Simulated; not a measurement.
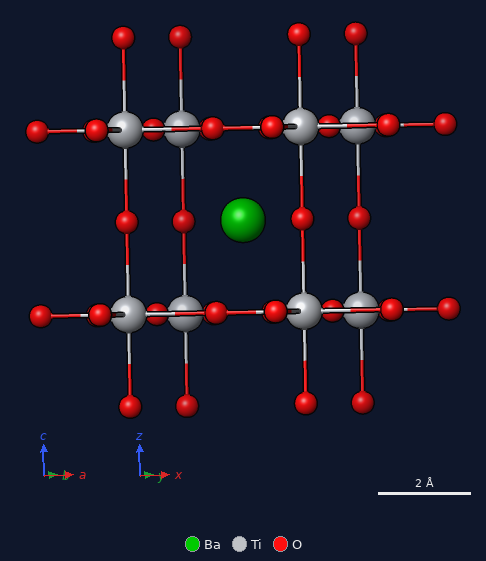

Energy scan for a crystal of BaTiO3 (Pm-3m), in which the cell is strained along z alone, with the atoms kept at their fractional coordinates. x, y and z are the Cartesian axes of the input. The picture shows the reference cell. Style: ball-and-stick. Shown: the cell of the calculation, along the b axis, with a slight tilt.

The calculation used DFT PBE, scalar-relativistic, plane waves, PAW. Settings: plane-wave cutoff 420 eV; k-point mesh 8 × 8 × 8; occupations gaussian; smearing width 0.05 eV; no spin polarisation. Energies (free energies at the smearing named) are counted from the relaxed crystal.

```
Ba Ti O
1.0
     4.01925    0.00000    0.00000
     0.00000    4.01925    0.00000
     0.00000    0.00000    4.01925
Ba Ti O
1 1 3
Direct
  0.50000 0.50000 0.50000
  0.00000 0.00000 0.00000
  0.50000 0.00000 0.00000
  0.00000 0.50000 0.00000
  0.00000 0.00000 0.50000
```

Give the energy at each point (the strain: −0.0600, −0.0450, −0.0300, −0.0150, 0.0000, 0.0150, 0.0300, 0.0450, 0.0525, 0.0600).

| strain | energy change (meV/atom) |
| --- | --- |
| −0.0600 | 51.1 |
| −0.0450 | 27.2 |
| −0.0300 | 11.5 |
| −0.0150 | 2.7 |
| 0.0000 | 0.0 |
| 0.0150 | 2.4 |
| 0.0300 | 9.3 |
| 0.0450 | 19.8 |
| 0.0525 | 26.3 |
| 0.0600 | 33.5 |

Of the computed points the lowest is at the strain 0.00, 0.0 meV/atom. The curvature at zero strain, (1/V) d²E/dε², is about 280 GPa; it is C₃₃ with clamped ions. The distortion takes the space group from Pm-3m to P4/mmm. At the strain −0.06 the cell of the drawing goes c 4.019 → 3.778 Å.

As a plot:

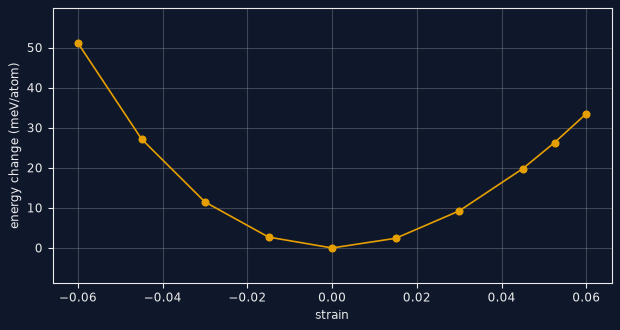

Run times: 10 of the runs behind this (PBE single point; inputs of 5 atoms) took 4.6 to 9.8 s of wall time each (median 7.1 s), on one thread of Arm Neoverse V2. Launch command: `dft run input.yaml --threads 1 --pin off --max-ram 2560MiB --backend cpu --events-out ev --progress --plain --runs-dir out`. The hosts were shared, and the program was a development build.
